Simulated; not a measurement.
## Nb2PdS6: an electron-density study

Space group C2/m. The cell comes from a database of computed structures, not from a measurement.

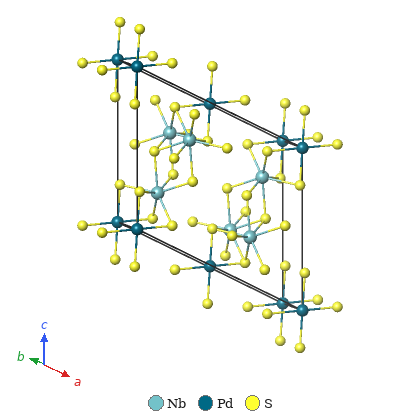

The conventional cell.

Input

```
crystal:
  lattice:
    - [0.0, -3.30375732, 0.0]
    - [-6.1874606344, -1.65187866, 0.0]
    - [-1.531185576, -1.65187866, -9.0372390236]
  atoms:
    - { symbol: Nb, position: [0.31686514, 0.07375962, 0.2925101] }
    - { symbol: Nb, position: [0.68313486, 0.92624038, 0.7074899] }
    - { symbol: Pd, position: [0.0, 0.0, 0.0] }
    - { symbol: S, position: [0.01470241, 0.20845503, 0.76214015] }
    - { symbol: S, position: [0.98529759, 0.79154497, 0.23785985] }
    - { symbol: S, position: [0.3362524, 0.78820176, 0.53929344] }
    - { symbol: S, position: [0.6637476, 0.21179824, 0.46070656] }
    - { symbol: S, position: [0.78784361, 0.29686304, 0.12744974] }
    - { symbol: S, position: [0.21215639, 0.70313696, 0.87255026] }
basis:
  ecutwfc: 500
  fft_grid_basis: typed
kpoints:
  mp_grid: { grid: [8, 8, 8] }
hamiltonian:
  xc: pbe
scf:
  occupations: { method: gaussian, width: 0.05 }
output:
  forces: true
  stress: true
  eigenvalues: true
  bader: true
  write_density: true
  volumetric_format: npy
  elf: true
```

Run with:

```sh
dft run input.yaml --threads 2 --pin off --max-ram 4096MiB --backend cpu --events-out ev --progress --plain --runs-dir out
```

The picture shows the conventional cell (a = 12.37 Å, b = 3.30 Å, c = 10.17 Å, α = 90.00°, β = 117.26°, γ = 90.00°).

Theory: DFT PBE, scalar-relativistic, plane waves, PAW.

Core electrons are frozen (PAW), so the maps are meaningful between the atoms, not at the nuclei.

### 1. Bonding charge

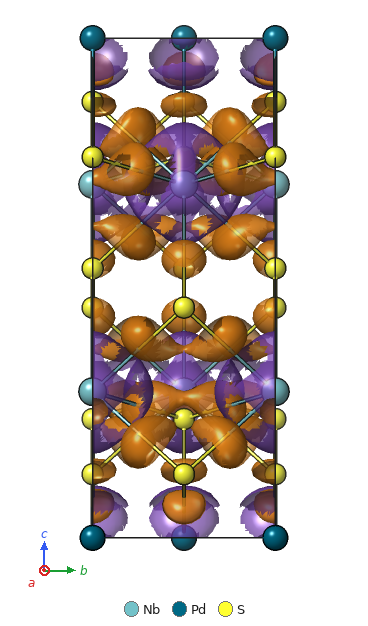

Bonding charge density, ρ(crystal) − Σ ρ(neutral atoms): orange surfaces at +0.08 and purple ones at −0.08 e/Å³, in the conventional cell seen along the a axis (the regions close to the nuclei are left out). Cores are masked to 1.0 Å (Nb), 0.9 Å (Pd) and 0.7 Å (S).

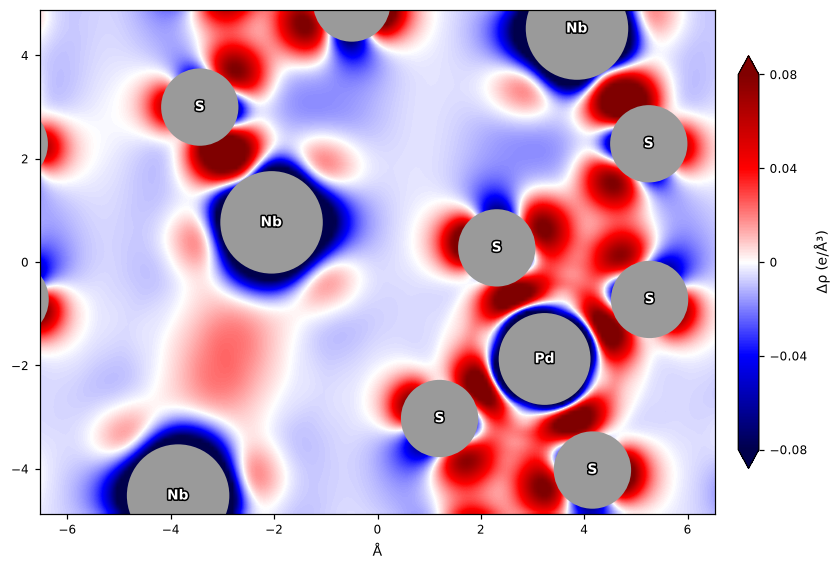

Second picture: a map on the (010) plane of the conventional cell, with grey discs over the atomic cores.

Describe the bonding charge.

Pd–S (2.34 Å): Δρ is +0.07 e/Å³ at the midpoint, with a peak of 0.11 e/Å³ 1.0 Å from S: a build-up of bond charge.
- Nb–S (2.50 Å): Δρ is +0.13 e/Å³ at the midpoint (this contact isn't in the plane drawn).
- Nb–Pd (3.25 Å): Δρ is +0.014 e/Å³ at the midpoint (this contact isn't in the plane drawn).
- Nb–Nb (3.30 Å): Δρ is +0.015 e/Å³ at the midpoint (this contact isn't in the plane drawn).
- Over the whole cell, outside the masked cores, the largest gain, 0.16 e/Å³, lies 1.0 Å from a sulfur nucleus and 1.5 Å from a niobium one, and the largest loss lies at the edge of the masked cores of Nb and Pd.
- The rearranged charge, half the integral of |Δρ|, is about 0.27 e an atom.
- Bader charges: Nb +1.82, Pd +0.26 and S −0.73 to −0.60 e.

### 2. One group of states

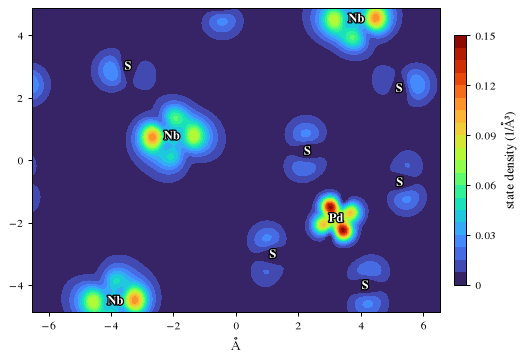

*Density of the Kohn–Sham states from 0.0 to +1.2 eV about the Fermi level (the empty states just over the Fermi level), scaled to one electron a cell: a map on the (010) plane of the conventional cell.*

Which atoms and orbitals make up these states?

Löwdin projections on the PAW files' atomic orbitals give Nb 4d (50 %), S 3p (40 %) and Pd 4d (10 %). In space (atomic cells sized by Bader volumes) the density divides as S about 55 %, Nb about 35 % and Pd about 10 %.

### 3. Moving an atom

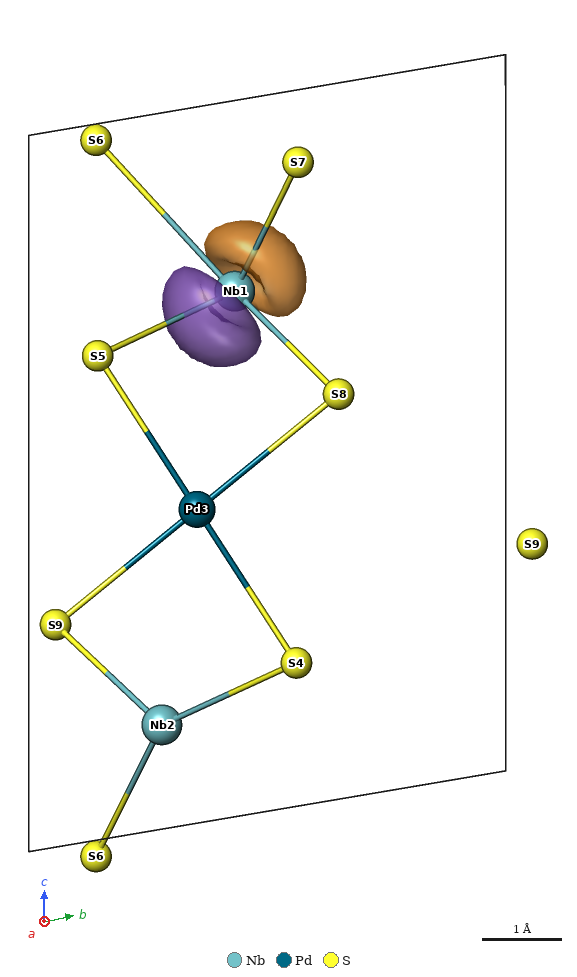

Nb2PdS6: one atom of the 9-atom cell (and its periodic copies) was moved a little. Density after less density before, orange at +0.15 and purple at −0.15 e/Å³, seen along the a axis; cell a = 3.30 Å, b = 6.40 Å, c = 9.31 Å, α = 78.19°, β = 79.78°, γ = 75.05°. The lobes lie largely inside the PAW sphere, where the density is a smoothed one.

Which atom moved, and which way?

Nb1 moved towards the orange lobe, up and to the right in the picture. In the run the shift was 0.05 Å roughly along [−2 1 1] in the axes of the cell drawn.

What restoring force does the calculation give for this move?

The force on it changes by 0.80 eV/Å along the move, against it: a stiffness of about 16 eV/Å² for this sublattice shift.

### 4. Putting it together

Charge passes from Nb (Pauling electronegativity 1.60, the largest loss an atom) to S (2.58, the largest gain), the direction that the scale predicts; the Bader charges fall short of whole formal charges, as they usually do.

Timing: 3 timed runs behind this (inputs of 9 atoms) took 62 s to 3.2 min of wall time each, on 2 threads of Arm Neoverse V1. The hosts were shared, and the program was a development build.
